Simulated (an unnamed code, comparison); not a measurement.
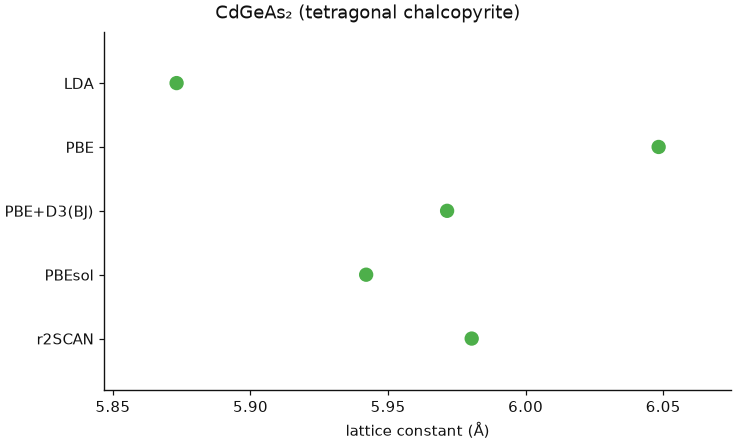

The plot gives the lattice constant a (I-42d, standard setting) of CdGeAs₂ (tetragonal chalcopyrite), space group I-42d (No. 122) by several levels of theory; the measured value is left out.

Method: density functional and related methods for the ideal system with static nuclei, beside a published experiment (unnamed code).

The measurement: high-resolution XRD, Rietveld refinement; undoped vertical Bridgman crystal.

Settings: LDA: 420 eV, k mesh 8×8×8, own relaxed cell; PBE: 420 eV, k mesh 8×8×8, own relaxed cell; PBE+D3(BJ): 420 eV, k mesh 8×8×8, own relaxed cell; PBEsol: 420 eV, k mesh 8×8×8, own relaxed cell; r2SCAN: 500 eV, k mesh 8×8×8, own relaxed cell.

What does the experiment give, and which level comes nearest?

The measured value is 5.9452 ± 0.0002 Å. Nearest: PBEsol. From nearest to farthest: PBEsol 5.942 (−0.1 %); PBE+D3(BJ) 5.971 (+0.4 %); r2SCAN 5.980 (+0.6 %); LDA 5.873 (−1.2 %); PBE 6.048 (+1.7 %) (values in Å). The measurement lies within the span of the levels: LDA falls short and PBE overshoots, the usual pattern of over- and underbinding.

Caveats: about the measurement and the calculation: same lattice constant of the same chalcopyrite phase; measured presumably at room temperature, computed with static nuclei.

Timing: 8 of the runs behind this (unnamed code; inputs of 8 atoms) took 2.6 s to 4.8 min of wall time each (median 2.3 min), on 4 to 8 threads of various Arm Neoverse and Intel Xeon processors. Among them: PBE single point, 2.6 s on 8 threads; r2SCAN cell relaxation, 4.8 min on 4 threads. This isn't a like-for-like benchmark. The hosts were shared, so the times are rough. The unnamed code was a development build.
